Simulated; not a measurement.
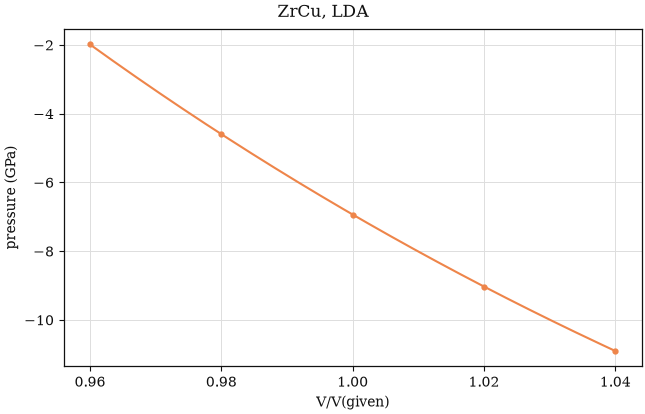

Calculation: periodic Kohn-Sham DFT of a crystal at fixed atoms, scaled to the stated factor times the given cell; pressure positive in compression. Level: LDA.

| setting | value |
| --- | --- |
| method | frozen-core PAW |
| relativity | scalar |
| k mesh | 13×13×13 |
| occupations | Fermi–Dirac |
| smearing width | 0.08 eV |
| wave cutoff | 420 eV |
| PAW set | soft_2 |

Cell as given: a = 3.253 Å, b = 3.253 Å, c = 3.253 Å, α = 90.00°, β = 90.00°, γ = 90.00°; 2 atoms.

Pressure against V/V(given) for ZrCu, space group Pm-3m (No. 221).

V(given) is 17.21 Å³/atom.

The pressure falls from −1.986 GPa at V/V(given) 0.96 to −10.904 GPa at 1.04.

Limits of the calculation: PAW files made with PBE; the volumes run don't bracket the minimum of the energy, so any equilibrium value is extrapolated.

Input of one of the runs behind the figure:
```
crystal:
  lattice:
    - [3.25266425, 0.0, 0.0]
    - [0.0, 3.25266425, 0.0]
    - [0.0, 0.0, 3.25266425]
  atoms:
    - { symbol: Zr, position: [0.5, 0.5, 0.5] }
    - { symbol: Cu, position: [0.0, 0.0, 0.0] }
kpoints:
  mp_grid: { grid: [13, 13, 13] }
  band_path:
    path:
      - [0.0, 0.0, 0.0]
      - [0.0, 0.5, 0.0]
      - [0.5, 0.5, 0.0]
      - [0.0, 0.0, 0.0]
      - [0.5, 0.5, 0.5]
      - [0.0, 0.5, 0.0]
      - [0.5, 0.5, 0.5]
      - [0.5, 0.5, 0.0]
    npoints: 8
scf:
  occupations: { method: fermi_dirac, width: 0.08 }
hamiltonian:
  xc: lda
  pseudopotentials: { kind: paw }
output:
  forces: true
  stress: true
  eigenvalues: true
  efg: { contact_densities: true }
  populations: true
  bader: true
  dos: { projected: true, de: 0.2, e_range: [-14, 8] }
```

Run times: 5 timed runs behind this (inputs of 2 atoms) took 4.9 to 13 s of wall time each (median 5.2 s), on one thread (processor not recorded). The program was a development build.
